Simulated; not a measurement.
```xyz
4
Lattice="2.9761 0.0000 0.0000 0.0000 5.1894 0.0000 0.0000 0.0000 4.7276" Properties=species:S:1:pos:R:3 pbc="T T T"
Ge    0.0000    3.4590    3.5457
Ge    1.4881    0.8643    3.5457
Ge    0.0000    1.7304    1.1819
Ge    1.4881    4.3251    1.1819
```

Space group Cmcm; a cell that goes back to a database of computed crystals (as listed there, or changed since), not necessarily the ambient phase.

Method: Kohn-Sham DFT of a periodic cell, PBE0, built-in PAW.

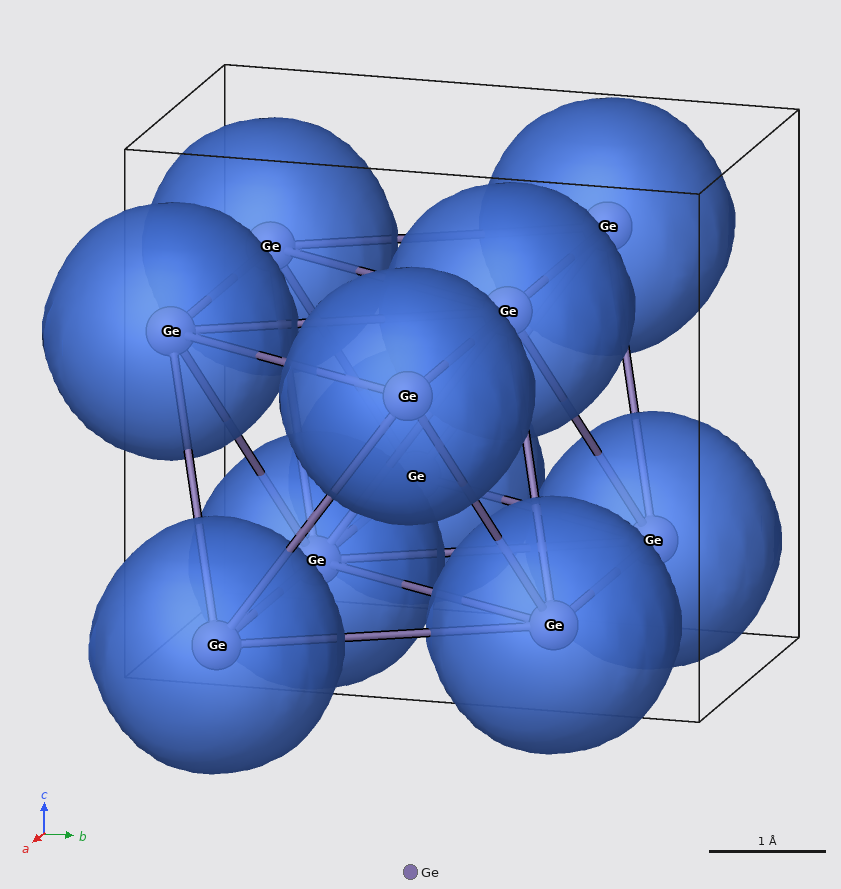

Ge. Isosurface of the valence electron density at 0.3 e/Å³ (blue), seen slightly off an axis. Sticks mark near contacts.

In a PAW calculation such maps are meaningful between the atoms, not at the nuclei.

### What does this surface tell about the bonding?

At this value the density breaks into separate islands; it holds about 85 % of the electrons treated as valence (semicore included). It bridges none of the near contacts. It is pinched off along the sampled Ge–Ge (2.92 Å) and Ge–Ge (2.98 Å) contacts. On the grid the lowest density along these lines, outside the cores, is 0.22 e/Å³ (Ge–Ge, 2.92 Å) and 0.2 e/Å³ (Ge–Ge, 2.98 Å).

### Metal or insulator at this level of theory?

It is metallic or semimetallic at this level of theory: no gap opens.

Cost: the PBE0 single point behind this (2 atoms in its input) needed 48 s of wall time on one NVIDIA H100 GPU, with 2 threads of AMD EPYC 7R13 (Zen 3). The host was shared with other jobs. The program was a development build.
